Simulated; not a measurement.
Take the following structure.

```
Zn Se
1.0
     4.00032    0.00000    0.00000
    -2.00016    3.46438    0.00000
     0.00000    0.00000    6.56991
Zn Se
2 2
Direct
  0.66667 0.33333 0.50313
  0.33333 0.66667 0.00313
  0.66667 0.33333 0.87718
  0.33333 0.66667 0.37718
```

**Give a crystallographic description of this input.**

The solid is ZnSe. The symmetry is that of P6_3mc (No. 186), on a primitive hexagonal lattice. The arrangement is known as wurtzite. Counting shared atoms by their share gives 2 Zn, 2 Se, or 4 atoms. The polyhedra are ZnSe4 tetrahedra; they share corners. Each Zn atom is coordinated by four Se in a tetrahedral arrangement at 2.45 Å. Se is linked to four Zn in a tetrahedral arrangement at 2.45 Å. The bonds build a three-dimensional framework.

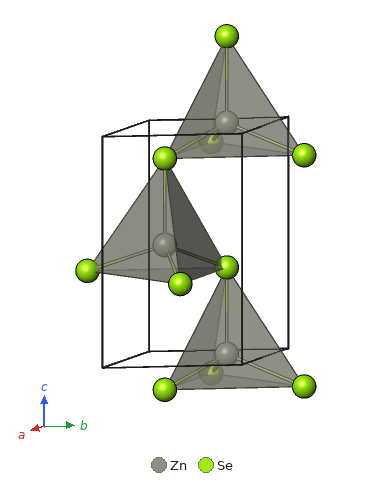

An orthographic polyhedral view of the structure, slightly off an axis. The conventional unit cell is drawn as a box. A few atoms beyond the faces are included. Colours: zinc grey, selenium green.

Starting structure: a structure listed in the Materials Project, with elements exchanged, so it need not be a known form of the compound. It is drawn as it came out of a relaxation with the program, DFT r2SCAN, scalar-relativistic, plane waves, PAW.

A run of the r2SCAN cell relaxation behind this (4 atoms in its input) took 2.1 min of wall time on one thread of Intel Xeon at 2.5 GHz (Skylake/Cascade Lake), with a peak memory of 0.62 GiB. The command was `dft run input.yaml --threads 1 --pin off --max-ram 2560MiB --backend cpu --events-out ev --progress --plain --runs-dir out`. The host was shared, so the time is rough. The program was a development build.
